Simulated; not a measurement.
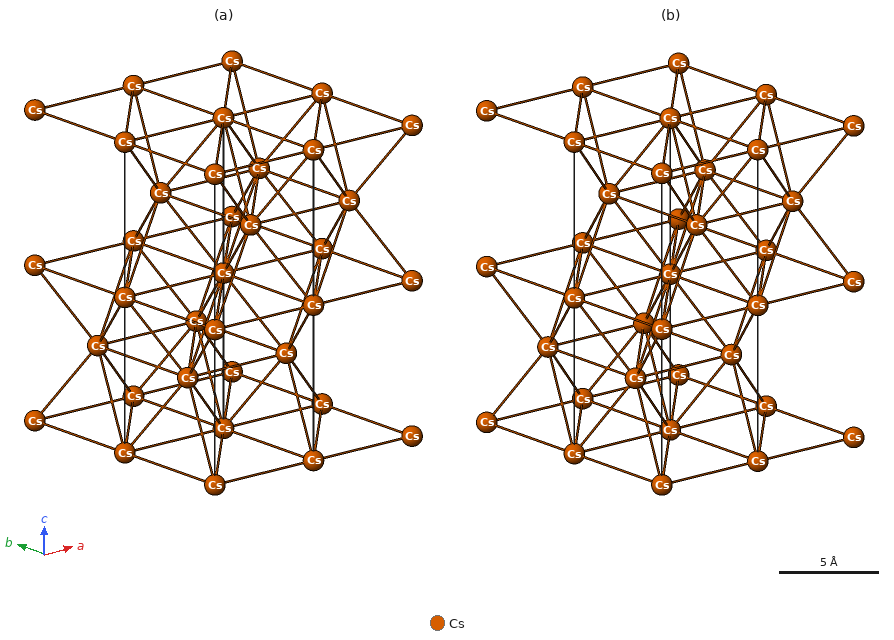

Left: a symmetric starting cell of Cs. Right: the same structure after one change, at the same scale. A ball-and-stick model of the cell of the calculation, repeated 2 × 2 × 1 with one cell outlined, seen from a free direction.

Theory: DFT PBE, scalar-relativistic, plane waves, PAW. Set-up: plane-wave cutoff 420 eV; k-point mesh 9 × 9 × 4; occupations gaussian; smearing width 0.1 eV; no spin polarisation.

> Which change leads from the left to the right?

The cell is strained by +0.3 % along c and −2.7 % across it (volume −5.1 %), the atoms keeping their fractional coordinates. No relaxation follows. The starting cell wasn't computed here and needn't be at equilibrium, so the pressure needn't be due to the change alone.

> How do the computed properties respond?

The pressure is 0.0 GPa (not all of it need come from the change, since the unchanged cell can be under pressure at this level too). All forces vanish by symmetry. Some distances before and after: Cs–Cs 5.566 → 5.415 Å, Cs–Cs 5.636 → 5.598 Å. The space group stays P6_3/mmc (No. 194).

Timing: the PBE single point behind this (4 atoms in its input) took 62 s of wall time on one thread (processor not recorded). Command: `dft run input.yaml --threads 1 --pin off --max-ram 1331MiB --backend cpu --events-out ev --progress --plain --runs-dir out`. The program was a development build.
